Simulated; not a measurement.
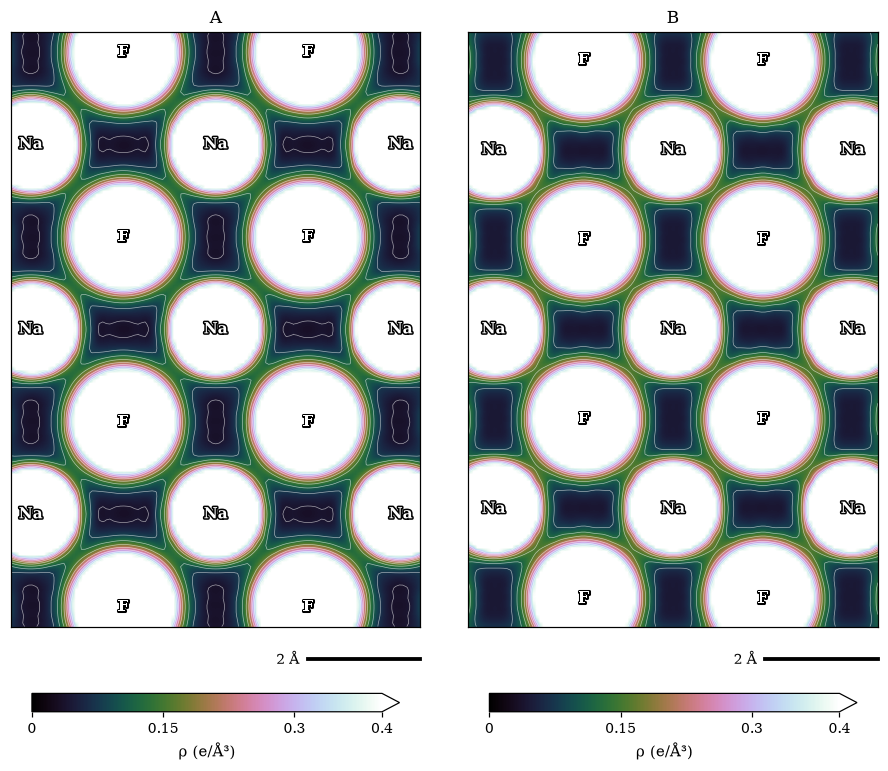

NaF. The valence pseudo-density of two cells that differ in size, on the (101) plane of each (indices in the axes of the calculation cell), at one length scale and on one colour scale; one has 11.4 and the other 12.5 Å³ an atom.

Method: DFT PBE, scalar-relativistic, plane waves, PAW.

The density is the valence pseudo-density of a PAW calculation; it isn't the true density close to the nuclei.

**Which panel shows the smaller cell, and what does the compression change?**

Panel B is the smaller cell, by 9 % in volume. From the larger cell to the smaller, the shortest Na–F contact goes from 2.32 to 2.25 Å, and the density at its midpoint from 0.15 to 0.17 e/Å³; the pressure goes from 1.9 to 8 GPa; the Kohn–Sham gap goes from 6.3 eV to 6.8 eV.

Run times: of two timed runs behind this (PBE single point; inputs of 2 atoms), the shorter took 0.93 s of wall time and the longer 0.96 s, on one thread of Arm Neoverse V1. The hosts were shared, and the program was a development build.
